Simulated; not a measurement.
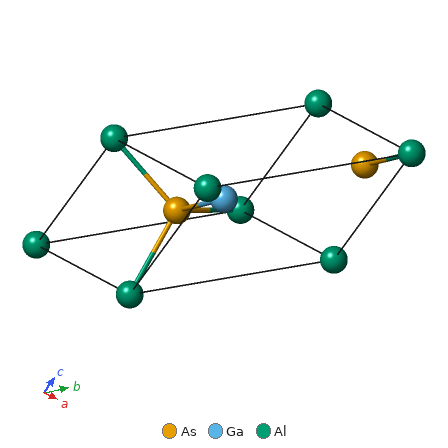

System: AlGaAs₂, space group R3m (No. 160). The picture shows the cell.

The given structure:
```
CELL_PARAMETERS angstrom
2.00566 1.15797 6.54588
-2.00566 1.15797 6.54588
0.00000 -2.31594 6.54588
ATOMIC_POSITIONS crystal
As 0.37473 0.37473 0.37473
As 0.87516 0.87516 0.87516
Ga 0.49987 0.49987 0.49987
Al 0.00024 0.00024 0.00024
```

How it was computed, with an electronic-structure code: plane-wave DFT, no spin polarisation; elastic constants in Voigt order on the axes of the given cell. Level: PBEsol.

k mesh 8×8×8; occupations fixed; potentials built-in PAW; wave cutoff 420 eV; density cutoff 1680 eV; program settings xc grid level 2, xc grid task forces.

What does the calculation give for the Young's modulus as a function of direction in the xy, xz and yz planes?

Over all directions E runs from 75 to 127 GPa, a ratio of 1.69. E is 109 GPa along x, 109 GPa along y and 127 GPa along z, and 79 GPa along the body diagonal x + y + z. The Hill averages are K = 70 GPa and G = 41 GPa; K/G = 1.71.

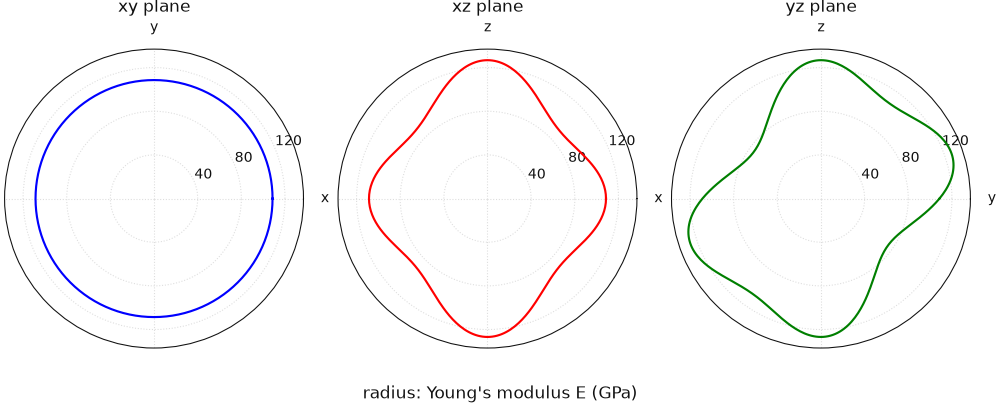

Timing: the PBEsol elastic-constant run behind this (4 atoms in its input) took 3.1 min on 2 threads of Intel Xeon 6975P-C (Granite Rapids), with a peak memory of 0.76 GiB. The host was shared, so the time is rough. The program was a development build.
